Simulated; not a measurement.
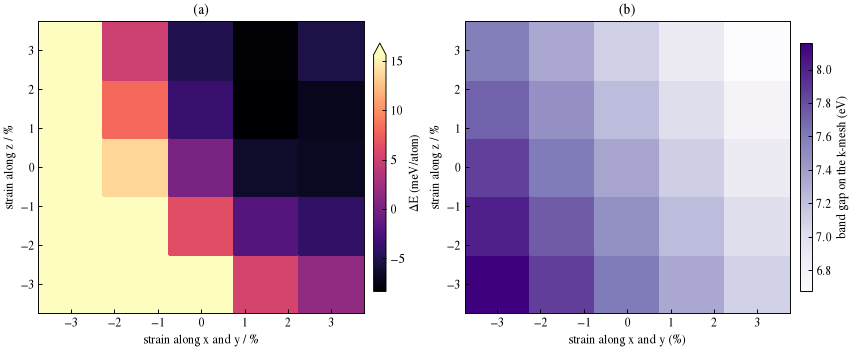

RbMgF₃ (Pm-3m, No. 221; 5 atoms in the cell). 
- The cell is strained homogeneously, by one strain along x and y and another along z, with fractional coordinates fixed (x, y and z along the cube axes).
- Coordinates scanned: (1) strain along x and y; (2) strain along z.
- The grid has 5 × 5 points.
- All energies are given in meV/atom relative to the unstrained cell.
- The reference cell is the one listed in the database, not relaxed at this level.
- Method: DFT PBE, scalar-relativistic, plane waves, PAW. Settings: cutoff 420 eV, k-mesh 6×6×6, gaussian smearing 0.05 eV, no spin polarisation.

Panel (a) is the energy and panel (b) the computed band gap on the k-mesh on the same grid.

Drawn: one coloured cell a grid point, one colour for all values above the top of the scale.

**How does the band gap on the k-mesh vary over the map, and what is it at the lowest grid point?**

It runs from 6.67 eV at strain along x and y = 3.0 %, strain along z = 3.0 % to 8.16 eV at strain along x and y = −3.0 %, strain along z = −3.0 %. At the lowest grid point, strain along x and y = 1.5 %, strain along z = 1.5 %, it is 7.01 eV.

| strain along z ↓, strain along x and y → | −3.0 | −1.5 | 0.0 | 1.5 | 3.0 |
| --- | --- | --- | --- | --- | --- |
| 3.0 | 7.58 | 7.35 | 7.11 | 6.89 | 6.67 |
| 1.5 | 7.72 | 7.47 | 7.24 | 7.01 | 6.78 |
| 0.0 | 7.86 | 7.61 | 7.36 | 7.12 | 6.89 |
| −1.5 | 8.01 | 7.74 | 7.48 | 7.23 | 6.99 |
| −3.0 | 8.16 | 7.87 | 7.60 | 7.34 | 7.10 |
